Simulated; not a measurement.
## Run report: ZnO, single-point calculation (part 2 of 3)

The same run, continued: ZnO (slab, 12 atoms in the cell); DFT, r2SCAN, plane waves, PAW, Ueff = -5 eV on O p, no spin polarisation; cutoff 500 eV, 9×9×1 k-mesh, Gaussian smearing of 0.05 eV. The structure derives from an entry of the Crystallography Open Database. Some settings of this run were made unusual or wrong on purpose.

Geometry of the input (Å; fractional positions):
```
3.2301  0.0000  0.0000
-1.6150  2.7973  0.0000
0.0000  0.0000  28.6666
O  0.3333  0.6667  0.2616
Zn 0.6667  0.3333  0.2836
O  0.6667  0.3333  0.3526
Zn 0.3333  0.6667  0.3746
O  0.3333  0.6667  0.4435
Zn 0.6667  0.3333  0.4655
O  0.6667  0.3333  0.5345
Zn 0.3333  0.6667  0.5565
O  0.3333  0.6667  0.6254
Zn 0.6667  0.3333  0.6474
O  0.6667  0.3333  0.7164
Zn 0.3333  0.6667  0.7384
```

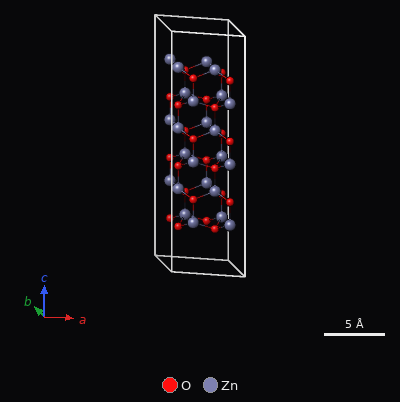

Figure 1. The structure as given in the input (ball-and-stick view of the 2 × 2 repeat of the cell, with the vacuum cut short, seen slightly off an axis).

The program's output, continued
```
SCF iter   1: F=—  HF=-23388.909759 eV  |F-HF|=—  |Δ(HF+E_count)|=         —  Δρ=1.05e-1  dr2=4.55e1  dr2_τ=2.35e0  ethr=3.10e-3  p=-0.000 e·Å  D=-1.22e-7 V/Å  ΔV_dip=0.00 eV  dr2_dipole=1.77e1  V_vac-E_F(+/−)=7.55/7.55 eV  ⟨swp⟩=7.7  Hψ=3589  notcnv=0  defer=7
efield: sawtooth ramp at fractional position 0.9800 (placed from the atoms, in the widest stretch of the axis that holds none; the zero of the levels goes with the place), width 0.0400; the density the first Hamiltonian is built on has a dipole p = -0.000 e·Å; the dipole correction subtracts the counter field D = -1.22e-7 V/Å, which shifts the + side's vacuum level by +0.00 eV against the − side's; the planar-averaged density in the ramp window peaks in size at 5.6e-7 e/Å³
preconditioner: auto → Resta (q_TF=auto, 2.358 Å⁻¹)  ε∞=4.4  [insulator: Δε(μ)=1.672 eV  Ē_g=12.938 eV  σ=0.050 eV  W_gap=1.00  n_scr=62 (ndim 8)  ℏωp=24.0 eV  f_vac=0.428  D(μ)=0.00/eV (n_scr^D=0)  ε∞_Penn≈4.4  vacuum switching on, ρ_ref=1.2e-2 e/Å³]
SCF iter   2: F=—  HF=-23430.818772 eV  |F-HF|=—  |Δ(HF+E_count)|=    4.19e1  Δρ=2.53e-1  dr2=4.99e3  dr2_τ=1.20e1  ethr=3.10e-3  p=0.877 e·Å  D=6.12e-1 V/Å  ΔV_dip=-17.56 eV  dr2_dipole=6.38e3  V_vac-E_F(+/−)=-5.71/11.85 eV  ⟨swp⟩=11.1  Hψ=3334  notcnv=0  defer=80  recentre
preconditioner: auto → LDOS  [insulator: Δε(μ)=0.069 eV  Ē_g=12.031 eV  σ=0.050 eV  W_gap=0.66  n_scr=62 (ndim 8)  ℏωp=24.0 eV  f_vac=0.431  D(μ)=6.59/eV (n_scr^D=18)  ε∞_Penn≈5.0  β→1.0]
SCF iter   3: F=—  HF=-23385.295347 eV  |F-HF|=—  |Δ(HF+E_count)|=    4.55e1  Δρ=8.80e-2  dr2=3.65e1  dr2_τ=2.66e-1  ethr=3.10e-3  p=0.012 e·Å  D=8.64e-3 V/Å  ΔV_dip=-0.25 eV  dr2_dipole=1.70e1  V_vac-E_F(+/−)=7.26/7.50 eV  ⟨swp⟩=6.5  Hψ=2628  notcnv=0  defer=67
SCF iter   4: F=—  HF=-23382.141387 eV  |F-HF|=—  |Δ(HF+E_count)|=    3.15e0  Δρ=7.27e-2  dr2=2.84e1  dr2_τ=1.96e-1  ethr=3.10e-3  p=0.019 e·Å  D=1.33e-2 V/Å  ΔV_dip=-0.38 eV  dr2_dipole=1.59e1  V_vac-E_F(+/−)=7.44/7.83 eV  ⟨swp⟩=2.4  Hψ=1070  notcnv=0  defer=79
SCF iter   5: F=—  HF=-23376.805189 eV  |F-HF|=—  |Δ(HF+E_count)|=    5.34e0  Δρ=2.50e-2  dr2=2.37e0  dr2_τ=6.71e-2  ethr=3.10e-3  p=0.034 e·Å  D=2.40e-2 V/Å  ΔV_dip=-0.69 eV  dr2_dipole=4.83e-2  V_vac-E_F(+/−)=6.81/7.55 eV  ⟨swp⟩=3.9  Hψ=1705  notcnv=0  defer=68
SCF iter   6: F=—  HF=-23377.631451 eV  |F-HF|=—  |Δ(HF+E_count)|=   8.26e-1  Δρ=5.64e-2  dr2=1.22e2  dr2_τ=4.46e-1  ethr=2.20e-3  p=0.172 e·Å  D=1.20e-1 V/Å  ΔV_dip=-3.44 eV  dr2_dipole=1.26e2  V_vac-E_F(+/−)=4.04/7.52 eV  ⟨swp⟩=3.9  Hψ=1321  notcnv=0  defer=59  recentre
SCF iter   7: F=—  HF=-23376.414990 eV  |F-HF|=—  |Δ(HF+E_count)|=    1.22e0  Δρ=1.95e-2  dr2=9.22e0  dr2_τ=4.64e-2  ethr=2.20e-3  p=0.153 e·Å  D=1.07e-1 V/Å  ΔV_dip=-3.06 eV  dr2_dipole=8.65e0  V_vac-E_F(+/−)=4.57/7.65 eV  ⟨swp⟩=3.1  Hψ=1008  notcnv=0  defer=59
SCF iter   8: F=—  HF=-23376.261198 eV  |F-HF|=—  |Δ(HF+E_count)|=   1.54e-1  Δρ=1.18e-2  dr2=3.44e0  dr2_τ=1.76e-2  ethr=2.20e-3  p=0.211 e·Å  D=1.47e-1 V/Å  ΔV_dip=-4.23 eV  dr2_dipole=3.38e0  V_vac-E_F(+/−)=3.38/7.60 eV  ⟨swp⟩=2.2  Hψ=958  notcnv=0  defer=54
SCF iter   9: F=—  HF=-23376.306001 eV  |F-HF|=—  |Δ(HF+E_count)|=   4.48e-2  Δρ=1.07e-2  dr2=3.59e-1  dr2_τ=1.64e-2  ethr=2.20e-3  p=0.308 e·Å  D=2.15e-1 V/Å  ΔV_dip=-6.16 eV  dr2_dipole=1.85e-2  V_vac-E_F(+/−)=1.42/7.53 eV  ⟨swp⟩=3.6  Hψ=1072  notcnv=0  defer=57
SCF iter  10: F=—  HF=-23376.243789 eV  |F-HF|=—  |Δ(HF+E_count)|=   6.22e-2  Δρ=6.79e-3  dr2=3.99e-1  dr2_τ=8.98e-3  ethr=3.32e-4  p=0.189 e·Å  D=1.32e-1 V/Å  ΔV_dip=-3.78 eV  dr2_dipole=1.89e-1  V_vac-E_F(+/−)=3.63/7.40 eV  ⟨swp⟩=3.8  Hψ=1819  notcnv=0  defer=62
SCF iter  11: F=—  HF=-23376.221975 eV  |F-HF|=—  |Δ(HF+E_count)|=   2.18e-2  Δρ=4.84e-3  dr2=2.22e-1  dr2_τ=1.79e-3  ethr=3.32e-4  p=0.198 e·Å  D=1.38e-1 V/Å  ΔV_dip=-3.97 eV  dr2_dipole=1.54e-1  V_vac-E_F(+/−)=3.38/7.34 eV  ⟨swp⟩=2.7  Hψ=856  notcnv=0  defer=62
SCF iter  12: F=—  HF=-23376.210160 eV  |F-HF|=—  |Δ(HF+E_count)|=   1.18e-2  Δρ=2.57e-3  dr2=1.16e-1  dr2_τ=1.25e-3  ethr=2.05e-4  p=0.189 e·Å  D=1.32e-1 V/Å  ΔV_dip=-3.79 eV  dr2_dipole=1.03e-1  V_vac-E_F(+/−)=3.46/7.25 eV  ⟨swp⟩=2.0  Hψ=954  notcnv=0  defer=66
SCF iter  13: F=—  HF=-23376.207804 eV  |F-HF|=—  |Δ(HF+E_count)|=   2.36e-3  Δρ=2.22e-3  dr2=5.53e-2  dr2_τ=1.06e-3  ethr=1.07e-4  p=0.186 e·Å  D=1.30e-1 V/Å  ΔV_dip=-3.73 eV  dr2_dipole=6.78e-2  V_vac-E_F(+/−)=3.41/7.13 eV  ⟨swp⟩=2.2  Hψ=809  notcnv=0  defer=66
SCF iter  14: F=—  HF=-23376.204523 eV  |F-HF|=—  |Δ(HF+E_count)|=   3.28e-3  Δρ=2.11e-3  dr2=4.74e-2  dr2_τ=7.46e-4  ethr=5.12e-5  p=0.180 e·Å  D=1.26e-1 V/Å  ΔV_dip=-3.60 eV  dr2_dipole=4.06e-2  V_vac-E_F(+/−)=3.59/7.19 eV  ⟨swp⟩=2.0  Hψ=825  notcnv=0  defer=66
SCF iter  15: F=—  HF=-23376.206068 eV  |F-HF|=—  |Δ(HF+E_count)|=   1.54e-3  Δρ=4.34e-3  dr2=5.30e-1  dr2_τ=2.81e-3  ethr=4.39e-5  p=0.167 e·Å  D=1.17e-1 V/Å  ΔV_dip=-3.35 eV  dr2_dipole=5.10e-1  V_vac-E_F(+/−)=3.72/7.07 eV  ⟨swp⟩=2.2  Hψ=926  notcnv=0  defer=58  recentre
SCF iter  16: F=—  HF=-23376.202260 eV  |F-HF|=—  |Δ(HF+E_count)|=   3.81e-3  Δρ=2.44e-3  dr2=1.22e-1  dr2_τ=9.40e-4  ethr=4.39e-5  p=0.165 e·Å  D=1.15e-1 V/Å  ΔV_dip=-3.31 eV  dr2_dipole=1.14e-1  V_vac-E_F(+/−)=3.74/7.05 eV  ⟨swp⟩=1.8  Hψ=797  notcnv=0  defer=58
SCF iter  17: F=—  HF=-23376.201577 eV  |F-HF|=—  |Δ(HF+E_count)|=   6.83e-4  Δρ=1.39e-3  dr2=2.27e-2  dr2_τ=3.14e-4  ethr=4.39e-5  p=0.165 e·Å  D=1.15e-1 V/Å  ΔV_dip=-3.30 eV  dr2_dipole=1.84e-2  V_vac-E_F(+/−)=3.71/7.02 eV  ⟨swp⟩=1.6  Hψ=759  notcnv=0  defer=58
SCF iter  18: F=—  HF=-23376.202119 eV  |F-HF|=—  |Δ(HF+E_count)|=   5.42e-4  Δρ=1.11e-3  dr2=2.97e-2  dr2_τ=1.92e-4  ethr=2.10e-5  p=0.163 e·Å  D=1.14e-1 V/Å  ΔV_dip=-3.27 eV  dr2_dipole=2.91e-2  V_vac-E_F(+/−)=3.69/6.95 eV  ⟨swp⟩=2.0  Hψ=815  notcnv=0  defer=58
SCF iter  19: F=—  HF=-23376.202044 eV  |F-HF|=—  |Δ(HF+E_count)|=   7.50e-5  Δρ=6.35e-4  dr2=5.96e-3  dr2_τ=6.32e-5  ethr=2.10e-5  p=0.164 e·Å  D=1.14e-1 V/Å  ΔV_dip=-3.28 eV  dr2_dipole=5.59e-3  V_vac-E_F(+/−)=3.66/6.93 eV  ⟨swp⟩=1.7  Hψ=761  notcnv=0  defer=58
SCF iter  20: F=—  HF=-23376.201911 eV  |F-HF|=—  |Δ(HF+E_count)|=   1.32e-4  Δρ=4.25e-4  dr2=9.28e-4  dr2_τ=3.09e-5  ethr=5.52e-6  p=0.165 e·Å  D=1.15e-1 V/Å  ΔV_dip=-3.29 eV  dr2_dipole=6.86e-4  V_vac-E_F(+/−)=3.64/6.93 eV  ⟨swp⟩=1.7  Hψ=861  notcnv=0  defer=58
SCF iter  21: F=—  HF=-23376.201924 eV  |F-HF|=—  |Δ(HF+E_count)|=   1.23e-5  Δρ=3.58e-4  dr2=3.40e-4  dr2_τ=2.11e-5  ethr=8.59e-7  p=0.164 e·Å  D=1.15e-1 V/Å  ΔV_dip=-3.29 eV  dr2_dipole=1.51e-4  V_vac-E_F(+/−)=3.64/6.93 eV  ⟨swp⟩=1.8  Hψ=887  notcnv=0  defer=58
SCF iter  22: F=—  HF=-23376.201942 eV  |F-HF|=—  |Δ(HF+E_count)|=   1.87e-5  Δρ=3.21e-4  dr2=3.27e-4  dr2_τ=1.49e-5  ethr=3.15e-7  p=0.164 e·Å  D=1.15e-1 V/Å  ΔV_dip=-3.29 eV  dr2_dipole=1.88e-4  V_vac-E_F(+/−)=3.64/6.93 eV  ⟨swp⟩=1.9  Hψ=1036  notcnv=0  defer=58
SCF iter  23: F=—  HF=-23376.201926 eV  |F-HF|=—  |Δ(HF+E_count)|=   1.66e-5  Δρ=2.59e-4  dr2=2.64e-4  dr2_τ=1.22e-5  ethr=3.03e-7  p=0.164 e·Å  D=1.15e-1 V/Å  ΔV_dip=-3.29 eV  dr2_dipole=1.65e-4  V_vac-E_F(+/−)=3.64/6.93 eV  ⟨swp⟩=1.6  Hψ=773  notcnv=0  defer=58
SCF iter  24: F=—  HF=-23376.201933 eV  |F-HF|=—  |Δ(HF+E_count)|=   7.20e-6  Δρ=2.20e-4  dr2=2.94e-4  dr2_τ=8.57e-6  ethr=2.45e-7  p=0.164 e·Å  D=1.15e-1 V/Å  ΔV_dip=-3.29 eV  dr2_dipole=2.31e-4  V_vac-E_F(+/−)=3.64/6.93 eV  ⟨swp⟩=1.8  Hψ=781  notcnv=0  defer=58
SCF iter  25: F=—  HF=-23376.201968 eV  |F-HF|=—  |Δ(HF+E_count)|=   3.50e-5  Δρ=1.90e-4  dr2=3.78e-5  dr2_τ=6.24e-6  ethr=2.45e-7  p=0.164 e·Å  D=1.15e-1 V/Å  ΔV_dip=-3.29 eV  dr2_dipole=1.71e-7  V_vac-E_F(+/−)=3.64/6.93 eV  ⟨swp⟩=1.7  Hψ=787  notcnv=0  defer=58
SCF iter  26: F=—  HF=-23376.202129 eV  |F-HF|=—  |Δ(HF+E_count)|=   1.62e-4  Δρ=1.55e-4  dr2=2.83e-5  dr2_τ=5.61e-6  ethr=3.50e-8  p=0.164 e·Å  D=1.15e-1 V/Å  ΔV_dip=-3.29 eV  dr2_dipole=6.90e-6  V_vac-E_F(+/−)=3.64/6.93 eV  ⟨swp⟩=2.6  Hψ=1418  notcnv=0  defer=58
SCF iter  27: F=—  HF=-23376.202149 eV  |F-HF|=—  |Δ(HF+E_count)|=   1.98e-5  Δρ=1.20e-4  dr2=1.41e-5  dr2_τ=3.63e-6  ethr=2.62e-8  p=0.164 e·Å  D=1.15e-1 V/Å  ΔV_dip=-3.29 eV  dr2_dipole=6.01e-6  V_vac-E_F(+/−)=3.64/6.93 eV  ⟨swp⟩=2.0  Hψ=1367  notcnv=0  defer=58
SCF iter  28: F=—  HF=-23376.202161 eV  |F-HF|=—  |Δ(HF+E_count)|=   1.22e-5  Δρ=9.23e-5  dr2=1.38e-5  dr2_τ=2.64e-6  ethr=1.30e-8  p=0.164 e·Å  D=1.15e-1 V/Å  ΔV_dip=-3.29 eV  dr2_dipole=1.07e-5  V_vac-E_F(+/−)=3.64/6.93 eV  ⟨swp⟩=2.1  Hψ=1312  notcnv=0  defer=58
SCF iter  29: F=—  HF=-23376.202174 eV  |F-HF|=—  |Δ(HF+E_count)|=   1.28e-5  Δρ=6.67e-5  dr2=3.21e-6  dr2_τ=1.52e-6  ethr=1.27e-8  p=0.164 e·Å  D=1.15e-1 V/Å  ΔV_dip=-3.29 eV  dr2_dipole=1.26e-7  V_vac-E_F(+/−)=3.64/6.93 eV  ⟨swp⟩=2.0  Hψ=800  notcnv=0  defer=58
SCF iter  30: F=—  HF=-23376.202193 eV  |F-HF|=—  |Δ(HF+E_count)|=   1.84e-5  Δρ=3.71e-5  dr2=3.04e-6  dr2_τ=4.37e-7  ethr=2.97e-9  p=0.164 e·Å  D=1.15e-1 V/Å  ΔV_dip=-3.29 eV  dr2_dipole=6.32e-7  V_vac-E_F(+/−)=3.64/6.93 eV  ⟨swp⟩=2.2  Hψ=1354  notcnv=0  defer=58
SCF iter  31: F=—  HF=-23376.202197 eV  |F-HF|=—  |Δ(HF+E_count)|=   4.80e-6  Δρ=2.15e-5  dr2=8.50e-7  dr2_τ=1.87e-7  ethr=2.82e-9  p=0.164 e·Å  D=1.15e-1 V/Å  ΔV_dip=-3.29 eV  dr2_dipole=3.90e-8  V_vac-E_F(+/−)=3.64/6.93 eV  ⟨swp⟩=2.1  Hψ=1324  notcnv=0  defer=58
SCF iter  32: F=—  HF=-23376.202199 eV  |F-HF|=—  |Δ(HF+E_count)|=   1.81e-6  Δρ=1.81e-5  dr2=3.94e-7  dr2_τ=9.61e-8  ethr=7.87e-10  p=0.164 e·Å  D=1.15e-1 V/Å  ΔV_dip=-3.29 eV  dr2_dipole=4.32e-8  V_vac-E_F(+/−)=3.64/6.93 eV  ⟨swp⟩=2.0  Hψ=1220  notcnv=0  defer=58
SCF iter  33: F=—  HF=-23376.202200 eV  |F-HF|=—  |Δ(HF+E_count)|=   6.15e-7  Δρ=1.28e-5  dr2=2.80e-7  dr2_τ=6.24e-8  ethr=3.65e-10  p=0.164 e·Å  D=1.15e-1 V/Å  ΔV_dip=-3.29 eV  dr2_dipole=7.21e-10  V_vac-E_F(+/−)=3.64/6.93 eV  ⟨swp⟩=2.2  Hψ=1038  notcnv=0  defer=58
SCF iter  34: F=—  HF=-23376.202200 eV  |F-HF|=—  |Δ(HF+E_count)|=   4.63e-7  Δρ=8.93e-6  dr2=1.39e-7  dr2_τ=2.58e-8  ethr=2.60e-10  p=0.164 e·Å  D=1.15e-1 V/Å  ΔV_dip=-3.29 eV  dr2_dipole=2.20e-8  V_vac-E_F(+/−)=3.64/6.93 eV  ⟨swp⟩=2.2  Hψ=878  notcnv=0  defer=58
SCF iter  35: F=—  HF=-23376.202201 eV  |F-HF|=—  |Δ(HF+E_count)|=   3.68e-7  Δρ=6.82e-6  dr2=1.78e-7  dr2_τ=1.19e-8  ethr=9.26e-11  p=0.164 e·Å  D=1.15e-1 V/Å  ΔV_dip=-3.29 eV  dr2_dipole=8.27e-8  V_vac-E_F(+/−)=3.64/6.93 eV  ⟨swp⟩=18.2  Hψ=4700  notcnv=0
SCF iter  36: F=-23376.202201 eV  HF=-23376.202201 eV  |F-HF|=1.60e-7  |Δ(HF+E_count)|=   1.98e-7  Δρ=5.71e-6  dr2=7.42e-8  dr2_τ=6.99e-9  ethr=9.26e-11  p=0.164 e·Å  D=1.15e-1 V/Å  ΔV_dip=-3.29 eV  dr2_dipole=5.86e-9  V_vac-E_F(+/−)=3.64/6.93 eV  ⟨swp⟩=5.6  Hψ=3203  notcnv=0
SCF 1 converged in 36 iterations: F = -23376.202201 eV  dr2 = 7.42e-8
  greatest PAW one-centre occupation: 0.987 electrons in one spin orbital (limit 2), on the Zn atom at site 11 (counted from 0), in its partial waves of l = 2
```

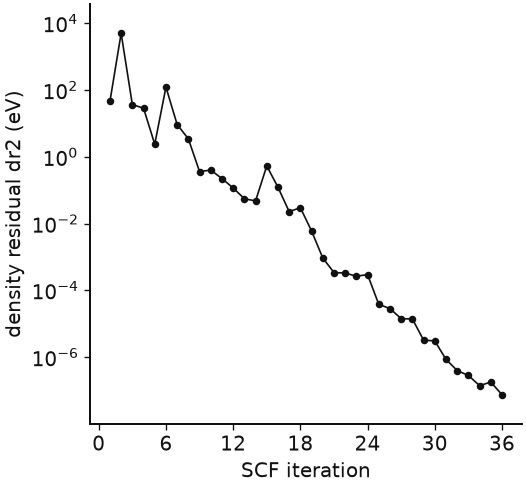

Figure 2. Convergence of the self-consistent field: density residual dr2 against the SCF iteration. The residual falls unevenly and jumps up by a factor of two or more 3 times on the way down.

The run behind this (12 atoms in its input) needed 72 s of wall time on one thread (processor not recorded). Launch command: `dft run input.yaml --threads 1 --pin off --max-ram 3072MiB --backend cpu --events-out ev --progress --plain --runs-dir out`. The program was a development build.
